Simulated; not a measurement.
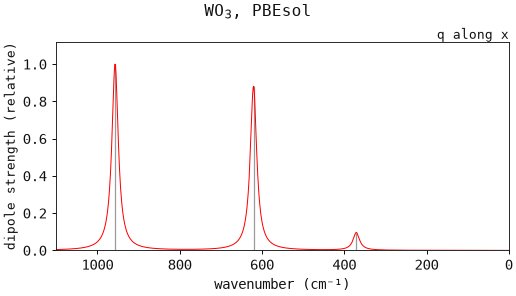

Calculation: optical phonons of an insulator on the approach to the zone centre along x, y and z with the field of polar modes, imaginary frequencies are negative; plane waves with PAW datasets. Level: PBEsol, no spin polarisation.

| setting | value |
| --- | --- |
| wave cutoff | 420 eV |
| k mesh | 10×10×10 |
| occupations | fixed |
| pressure | 8 GPa |

Structure:
```cif
data_structure
_symmetry_space_group_name_H-M 'P 1'
_symmetry_Int_Tables_number 1
_cell_length_a 3.7613
_cell_length_b 3.7613
_cell_length_c 3.7613
_cell_angle_alpha 90.000
_cell_angle_beta 90.000
_cell_angle_gamma 90.000
_cell_volume 53.21
loop_
_atom_site_label
_atom_site_type_symbol
_atom_site_fract_x
_atom_site_fract_y
_atom_site_fract_z
_atom_site_occupancy
W1 W 0.00000 0.00000 0.00000 1
O1 O 0.00000 0.00000 0.50000 1
O2 O 0.00000 0.50000 0.00000 1
O3 O 0.50000 0.00000 0.00000 1
```

Polar optical modes, transverse and longitudinal, approaching the zone centre along x for WO₃, space group Pm-3m (No. 221). Lines are broadened by Lorentzians of 19 cm⁻¹ full width; the spectrum is scaled to its strongest line. Modes with imaginary frequency are left out of the spectrum.

Imaginary modes appear, the softest at 248.7i cm⁻¹, so the structure is dynamically unstable. The transverse (TO, twofold) lines lie at 620.7 and the longitudinal (LO) ones at 370.8 and 957.2 cm⁻¹, the same along x, y and z by the cubic symmetry.

Caveats: a crossing between the sampled k points may be missed; response not fully shown to be converged on the k mesh; gap may have closed between mesh points.

Cost: the PBEsol phonon run behind this needed 2.9 min of wall time on one thread of AMD EPYC 7R43 (Zen 3), with a peak memory of 1.4 GiB. Command: `dft run input.yaml --threads 1 --pin off --max-ram 3072MiB --backend cpu --events-out ev --progress --plain --runs-dir out`. The host was shared, and the program was a development build.
